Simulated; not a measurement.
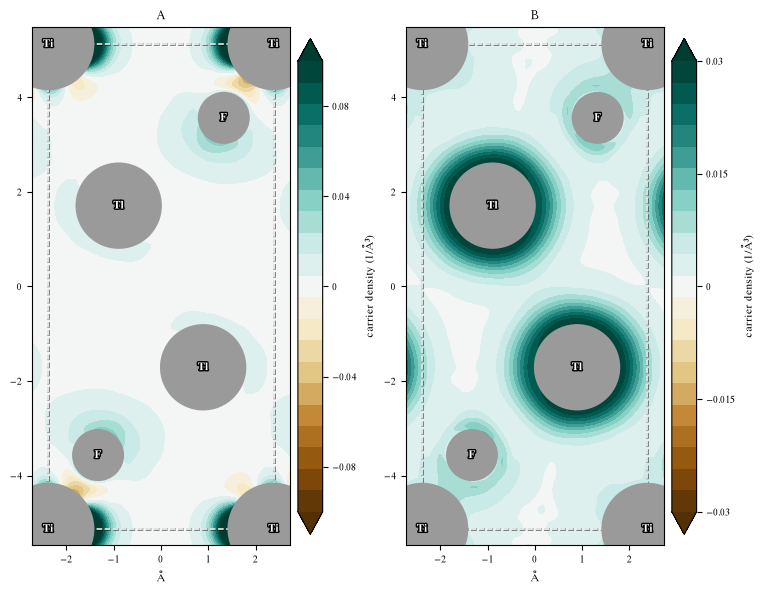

TiTl2F6, doped once with holes and once with electrons (0.5 e in the calculation's cell of 9 atoms, uniform background, atoms fixed). Each panel shows the carrier's density (positive where it sits) on the (110) plane of the conventional cell; grey discs cover the cores. Cores are masked to 1.0 Å (Ti), 0.9 Å (Tl) and 0.6 Å (F).

Space group P-3m1; the calculation finds a residual pressure of about 4 GPa at this fixed cell. Effective Hubbard U: 4.0 eV on Ti d. The cell comes from a database of computed structures, not from a measurement.

Theory: DFT PBE+U, scalar-relativistic, plane waves, PAW.

> Which panel shows the hole and which the electron?

A is the electron: outside the cores it is densest at the edge of the masked core of Ti; it divides as F about 55 %, Ti about 25 % and Tl about 20 %. B is the hole: outside the cores it is densest at the edge of the masked core of F; it divides as Tl about 50 %, F about 45 % and Ti little. Shares are sums over atomic cells sized by the Bader volumes, which fill under 10 % (Ti), 35 % (Tl) and 60 % (F) of the cell, so only an excess over these marks a preference; they are shares of the net change, screening included, and the band-edge orbitals themselves can be more concentrated.

Run times: 75 s (electron) and 77 s (hole), on 2 threads of Arm Neoverse N1 (shared host).
